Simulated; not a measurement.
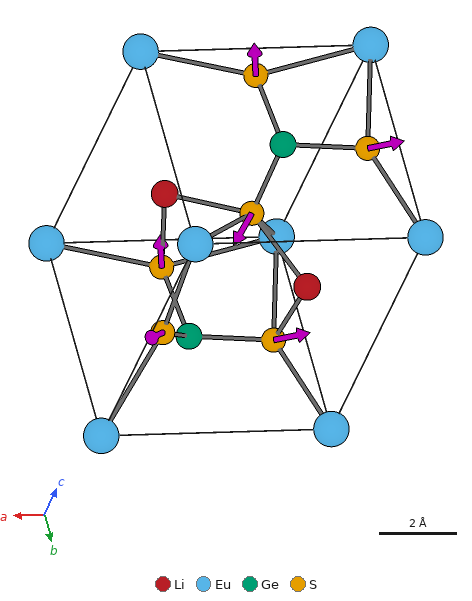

This is a relaxation of a crystal of Li$_{2}$EuGeS$_{4}$ (set up in I-42m). The starting structure is drawn; purple arrows show the displacements (the part carried along by the change of the cell is left out), 30 times their true length.

The picture is a ball-and-stick view of the cell of the calculation, seen from a free direction.

Theory: DFT PBEsol+U, scalar-relativistic, plane waves, PAW. Settings: plane-wave cutoff 420 eV; k-point mesh 6 × 6 × 6; occupations gaussian; smearing width 0.02 eV; U Eu 4.0 eV; collinear spin; cell and atoms relaxed; force threshold 0.005 eV/Å; at most 80 steps.

Which element moves most?

Sulfur: up to 0.034 Å, against 0.000 Å for lithium.

Describe the change and its energy.

After 2 accepted moves (3 points after the start) the energy has fallen by 5.2 meV per atom. The largest force component goes from 0.12 to 0.0014 eV/Å. The pressure goes from −1.40 to −0.01 GPa. The SCF was repeated once at an unchanged geometry on a basis and grid sized afresh for the cell, which shifted the energy by 0.2 meV per atom at most. The largest moves relative to the cell, 0.034 Å, are those of S atoms. Li and Ge and Eu stay in place. The drawn cell changes as follows: a = b = c 6.039 → 5.951 Å (−1.5 %), α 114.1° → 113.8°, β 114.1° → 113.8°, γ 100.5° → 101.2°; the volume changes by −4.1 %. Among the contacts that change: Eu–S 3.174 → 3.109 Å, Eu–S 3.090 → 3.044 Å, Li–S 2.466 → 2.428 Å. The space group stays I-42m (No. 121). The run took 30 s on 8 threads of Arm Neoverse V2 (shared host), peak memory 1 GiB.
